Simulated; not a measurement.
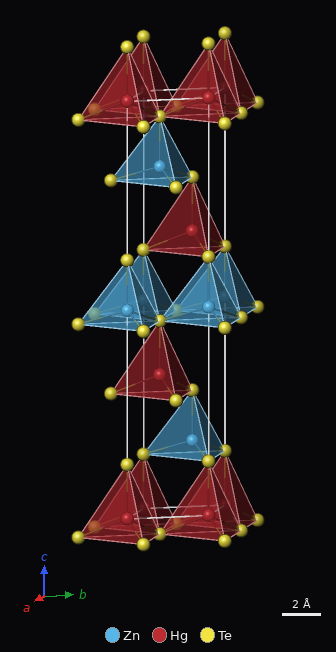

The starting point is a symmetric starting cell of ZnHgTe₂. The picture is a polyhedral view of the conventional cell (3 times the calculation's cell), seen slightly off an axis. Lengths and directions refer to the drawn axes.

All numbers below come from an electronic-structure code, DFT PBEsol, scalar-relativistic, plane waves, PAW. Settings: plane-wave cutoff 420 eV; k-point mesh 12 × 12 × 12; occupations gaussian; smearing width 0.1 eV; no spin polarisation.

Change: A single atom, Te, is moved by 0.05 Å along −c. No relaxation follows. The starting cell wasn't computed here and needn't be at equilibrium, so the pressure needn't be due to the change alone.

Question: What does the calculation give for the changed structure?

Answer: Near-neighbour distances before and after: Te–Zn 2.667 → 2.622 Å, Hg–Te 2.837 → 2.854 Å. The space group stays R3m (No. 160). The pressure is −2.6 GPa (not all of it need come from the change, since the unchanged cell can be under pressure at this level too). The principal stresses (compression positive) are −2.3 GPa along c and −2.7 GPa across it. The largest force is 0.32 eV/Å, on a Te atom. The forces mostly point back along the displacements (cosine −0.82).

The PBEsol single point behind this (4 atoms in its input) needed 1.8 min on one thread (processor not recorded). The program was a development build.
